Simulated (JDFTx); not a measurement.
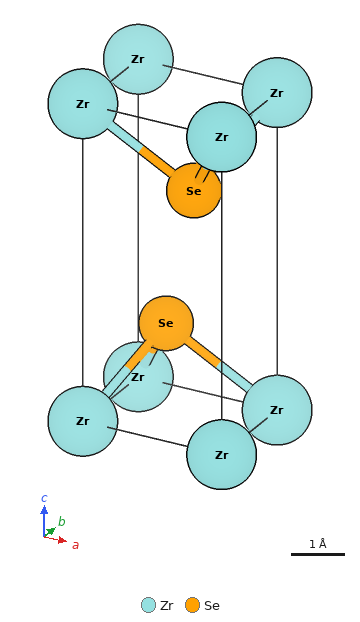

*The input geometry (ball-and-stick view of the cell of the calculation, seen slightly off an axis). An atom can appear more than once, as a periodic image.*

## Run report: ZrSe$_{2}$, band-structure run

- system: ZrSe$_{2}$ (P-3m1, 3 atoms in the cell)
- method: Kohn-Sham DFT of a periodic cell, PBEsol, PseudoDojo-SR-PBEsol-0.4.1-standard, no spin polarisation (JDFTx 1.7.0 (patched build))

The structure derives from an entry of the Crystallography Open Database.

**The input**
```
include ZrSe2.lattice
coords-type Lattice
include ZrSe2.ionpos

ion-species pseudo/Zr.upf
ion-species pseudo/Se.upf
elec-cutoff 43 344
elec-ex-corr gga-PBEsol
elec-smearing Fermi 0.0018374661
elec-n-bands 30
electronic-minimize nIterations 30 energyDiffThreshold 1e-06
davidson-band-ratio 1.3
forces-output-coords Cartesian
include path.kpoints
symmetries none
fix-electron-density run.$VAR

dump-name bands.$VAR
dump End Ecomponents EigStats BandEigs Kpoints Forces
```

**File ZrSe2.lattice**
```
lattice \
    7.1771798213    -3.5885899107     0.0000000000 \
    0.0000000000     6.2156200529     0.0000000000 \
    0.0000000000     0.0000000000    11.7011841637
```

**File ZrSe2.ionpos**
```
ion Zr     0.0000000000     0.0000000000     0.0000000000 1
ion Se     0.6666666667     0.3333333333     0.7500000000 1
ion Se     0.3333333333     0.6666666667     0.2500000000 1
```

**File path.kpoints**
```
kpoint +0.0000000000 +0.0000000000 +0.0000000000 0.020000000000
kpoint +0.0833333333 +0.0000000000 +0.0000000000 0.020000000000
kpoint +0.1666666667 +0.0000000000 +0.0000000000 0.020000000000
kpoint +0.2500000000 +0.0000000000 +0.0000000000 0.020000000000
kpoint +0.3333333333 +0.0000000000 +0.0000000000 0.020000000000
kpoint +0.4166666667 +0.0000000000 +0.0000000000 0.020000000000
kpoint +0.5000000000 +0.0000000000 +0.0000000000 0.020000000000
kpoint +0.4444444444 +0.1111111111 +0.0000000000 0.020000000000
kpoint +0.3888888889 +0.2222222222 +0.0000000000 0.020000000000
kpoint +0.3333333333 +0.3333333333 +0.0000000000 0.020000000000
kpoint +0.2916666667 +0.2916666667 +0.0000000000 0.020000000000
kpoint +0.2500000000 +0.2500000000 +0.0000000000 0.020000000000
kpoint +0.2083333333 +0.2083333333 +0.0000000000 0.020000000000
kpoint +0.1666666667 +0.1666666667 +0.0000000000 0.020000000000
kpoint +0.1250000000 +0.1250000000 +0.0000000000 0.020000000000
kpoint +0.0833333333 +0.0833333333 +0.0000000000 0.020000000000
kpoint +0.0416666667 +0.0416666667 +0.0000000000 0.020000000000
kpoint +0.0000000000 +0.0000000000 +0.0000000000 0.020000000000
kpoint +0.0000000000 +0.0000000000 +0.1666666667 0.020000000000
kpoint +0.0000000000 +0.0000000000 +0.3333333333 0.020000000000
kpoint +0.0000000000 +0.0000000000 +0.5000000000 0.020000000000
kpoint +0.0714285714 +0.0000000000 +0.5000000000 0.020000000000
kpoint +0.1428571429 +0.0000000000 +0.5000000000 0.020000000000
kpoint +0.2142857143 +0.0000000000 +0.5000000000 0.020000000000
kpoint +0.2857142857 +0.0000000000 +0.5000000000 0.020000000000
kpoint +0.3571428571 +0.0000000000 +0.5000000000 0.020000000000
kpoint +0.4285714286 +0.0000000000 +0.5000000000 0.020000000000
kpoint +0.5000000000 +0.0000000000 +0.5000000000 0.020000000000
kpoint +0.4583333333 +0.0833333333 +0.5000000000 0.020000000000
kpoint +0.4166666667 +0.1666666667 +0.5000000000 0.020000000000
kpoint +0.3750000000 +0.2500000000 +0.5000000000 0.020000000000
kpoint +0.3333333333 +0.3333333333 +0.5000000000 0.020000000000
kpoint +0.2962962963 +0.2962962963 +0.5000000000 0.020000000000
kpoint +0.2592592593 +0.2592592593 +0.5000000000 0.020000000000
kpoint +0.2222222222 +0.2222222222 +0.5000000000 0.020000000000
kpoint +0.1851851852 +0.1851851852 +0.5000000000 0.020000000000
kpoint +0.1481481481 +0.1481481481 +0.5000000000 0.020000000000
kpoint +0.1111111111 +0.1111111111 +0.5000000000 0.020000000000
kpoint +0.0740740741 +0.0740740741 +0.5000000000 0.020000000000
kpoint +0.0370370370 +0.0370370370 +0.5000000000 0.020000000000
kpoint +0.0000000000 +0.0000000000 +0.5000000000 0.020000000000
kpoint +0.5000000000 +0.0000000000 +0.5000000000 0.020000000000
kpoint +0.5000000000 +0.0000000000 +0.3750000000 0.020000000000
kpoint +0.5000000000 +0.0000000000 +0.2500000000 0.020000000000
kpoint +0.5000000000 +0.0000000000 +0.1250000000 0.020000000000
kpoint +0.5000000000 +0.0000000000 +0.0000000000 0.020000000000
kpoint +0.3333333333 +0.3333333333 +0.0000000000 0.020000000000
kpoint +0.3333333333 +0.3333333333 +0.1666666667 0.020000000000
kpoint +0.3333333333 +0.3333333333 +0.3333333333 0.020000000000
kpoint +0.3333333333 +0.3333333333 +0.5000000000 0.020000000000
```

Command:
```bash
jdftx -c 1 -i bands.in -o bands.out
```

**What the program printed**
```
*************** JDFTx 1.7.0 (patched build) ***************

Input parsed successfully to the following command list (including defaults):
[... the input with its defaults ...]

---------- Initializing the Grid ----------
R =
[      7.17718     -3.58859            0  ]
[            0      6.21562            0  ]
[            0            0      11.7012  ]
unit cell volume = 521.997
G =
[   0.875439   0.505435         -0  ]
[          0    1.01087          0  ]
[          0         -0    0.53697  ]
Minimum fftbox size, Smin = [  60  60  100  ]
Chosen fftbox size, S = [  60  60  100  ]

---------- Initializing tighter grid for wavefunction operations ----------
R =
[      7.17718     -3.58859            0  ]
[            0      6.21562            0  ]
[            0            0      11.7012  ]
unit cell volume = 521.997
G =
[   0.875439   0.505435         -0  ]
[          0    1.01087          0  ]
[          0         -0    0.53697  ]
Minimum fftbox size, Smin = [  44  44  72  ]
Chosen fftbox size, S = [  48  48  72  ]

---------- Exchange Correlation functional ----------
Initalized PBEsol GGA exchange.
Initalized PBEsol GGA correlation.

---------- Setting up pseudopotentials ----------
Width of ionic core gaussian charges (only for fluid interactions / plotting) set to 0

Reading pseudopotential file 'pseudo/Zr.upf':
  'Zr' pseudopotential, 'PBESOL' functional
  Generated using ONCVPSP code by D. R. Hamann
  12 valence electrons, 4 orbitals, 6 projectors, 1001 radial grid points, with lMax = 2
    4S    l: 0   occupation:  2.0   eigenvalue: -2.001217
    4P    l: 1   occupation:  6.0   eigenvalue: -1.191752
    4D    l: 2   occupation:  2.0   eigenvalue: -0.132729
    5S    l: 0   occupation:  2.0   eigenvalue: -0.164081
  Core radius for overlap checks: 1.48 bohrs.

Reading pseudopotential file 'pseudo/Se.upf':
  'Se' pseudopotential, 'PBESOL' functional
  Generated using ONCVPSP code by D. R. Hamann
  16 valence electrons, 3 orbitals, 6 projectors, 1001 radial grid points, with lMax = 2
    3D    l: 2   occupation: 10.0   eigenvalue: -1.952113
    4S    l: 0   occupation:  2.0   eigenvalue: -0.635470
    4P    l: 1   occupation:  4.0   eigenvalue: -0.239251
  Core radius for overlap checks: 1.83 bohrs.

Initialized 2 species with 3 total atoms.

Folded 50 k-points by 1x1x1 to 50 k-points.

---------- Setting up k-points, bands, fillings ----------
No reducable k-points.
Computing the number of bands and number of electrons
Calculating initial fillings.
nElectrons:  44.000000   nBands: 30   nStates: 50

----- Setting up reduced wavefunction bases (one per k-point) -----
average nbasis = 7034.100 , ideal nbasis = 7030.153

---------- Setting up ewald sum ----------
Optimum gaussian width for ewald sums = 2.674726 bohr.
Real space sum over 1521 unit cells with max indices [  6  6  4  ]
Reciprocal space sum over 2873 terms with max indices [  6  6  8  ]

---------- Allocating electronic variables ----------
Reading n from file 'run.n' ... done
Initializing wave functions:  linear combination of atomic orbitals
Note: number of bands (30) exceeds available atomic orbitals (28)

----------- Band structure minimization -------------
Minimization will be done independently for each quantum number.

---- Minimization of quantum number:     0  [ +0.0000000 +0.0000000 +0.0000000 ]  0.040000000 ----
BandDavidson: Iter:   0  Eband: -0.463383630969461
BandDavidson: Iter:   1  Eband: -0.488126547973045  dEband: -2.474292e-02
BandDavidson: Iter:   2  Eband: -0.493031781985697  dEband: -4.905234e-03
BandDavidson: Iter:   3  Eband: -0.494439622945579  dEband: -1.407841e-03
[... 748 lines of inner loops ...]
BandDavidson: Iter:   9  Eband: -0.492872599088734  dEband: -1.205644e-06
BandDavidson: Iter:  10  Eband: -0.492873125920353  dEband: -5.268316e-07
BandDavidson: Converged (dEband<1.000000e-06)
	FillingsUpdate:  mu: +0.336670918  nElectrons: 44.000000
WARNING: these k-points are no uniform mesh, so that mu and the fillings of partly filled bands are only those of these points: take mu from the calculation that made the density or potential.

Dumping 'bands.eigStats' ...
	eMin: -1.485685 at state 0 ( [ +0.000000 +0.000000 +0.000000 ] spin 0 )
	HOMO: +0.330680 at state 16 ( [ +0.041667 +0.041667 +0.000000 ] spin 0 )
	mu  : +0.336671
	LUMO: +0.341374 at state 27 ( [ +0.500000 +0.000000 +0.500000 ] spin 0 )
	eMax: +0.668154 at state 10 ( [ +0.291667 +0.291667 +0.000000 ] spin 0 )
	HOMO-LUMO gap: +0.010693
	Optical gap  : +0.036172 at state 0 ( [ +0.000000 +0.000000 +0.000000 ] spin 0 )
Done!
```

**Summary**

- outcome: converged
- space group (tolerance 0.01 Å): P-3m1 (164)
- electrons treated: 44
- Fermi energy: 9.152 eV
- gap on the band path: 0.29 eV
- hardware: 1 thread of Intel Xeon (Sapphire Rapids), 32 GiB of memory available, shared host
- wall time: 86 s
- peak memory: 0.26 GiB

Points of doubt noted for this run: coarse mesh.
